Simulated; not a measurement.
System: Cu, space group P6_3/mmc (No. 194).

The given structure:
```xyz
2
Lattice="2.5341 0.0000 0.0000 -1.2670 2.1946 0.0000 0.0000 0.0000 4.1126" Properties=species:S:1:pos:R:3 pbc="T T T"
Cu    0.0000    1.4631    1.0281
Cu    1.2670    0.7315    3.0844
```

How it was computed, with an electronic-structure code: biaxial strain in the xy plane and strain along z of a crystal, fractional coordinates fixed, by plane-wave density functional theory with PAW datasets, free energies less that of the undisturbed cell. Level: PBEsol, no spin polarisation.

- wave cutoff: 420 eV
- k mesh: 24×24×12
- occupations: Gaussian
- smearing width: 0.15 eV
- k shift: (0, 0, 0) (mesh steps)
- start: as given

Predict the map of the energy change over strain zz and strain xx = yy. The grid: strain zz −0.05, −0.025, 0, 0.025, 0.05 ; strain xx = yy −0.05, −0.025, 0, 0.025, 0.05.

At the origin the energy is lower than all eight neighbouring grid points, so a minimum lies at or close to the given structure. The energy change is least, 0 meV/atom, at strain zz of 0 and strain xx = yy of 0, and largest, 141 meV/atom, at strain zz of −0.05 and strain xx = yy of −0.05. Near the origin the softest direction lies along strain zz, turned by about 20° so that strain xx = yy takes the opposite sign; the curvature across the valley is 3.8 times that along it.

Energy change (meV/atom); rows strain xx = yy, columns strain zz:
```csv
,-0.05,-0.025,0,0.025,0.05
-0.05,141,93,65,54,55
-0.025,61,27,10,9,18
0,29,6,0,7,24
0.025,32,21,23,38,61
0.05,61,61,72,93,122
```

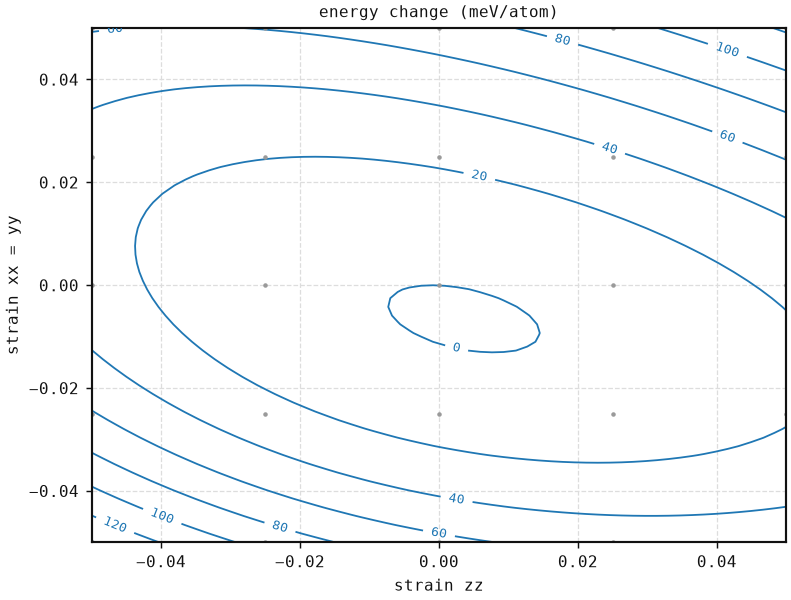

Limits of the calculation: reference crystal is not relaxed.

Cost: 25 of the runs behind this (PBEsol single point; inputs of 2 atoms) took 8.6 to 16 s of wall time each (median 10 s), on one thread of Arm Neoverse N1 or Intel Xeon Platinum 8259CL (Skylake/Cascade Lake). Launch command: `dft run input.yaml --threads 1 --pin off --max-ram 2560MiB --backend cpu --events-out ev --progress --plain --runs-dir out`. The hosts were shared, so the times are rough. The program was a development build.
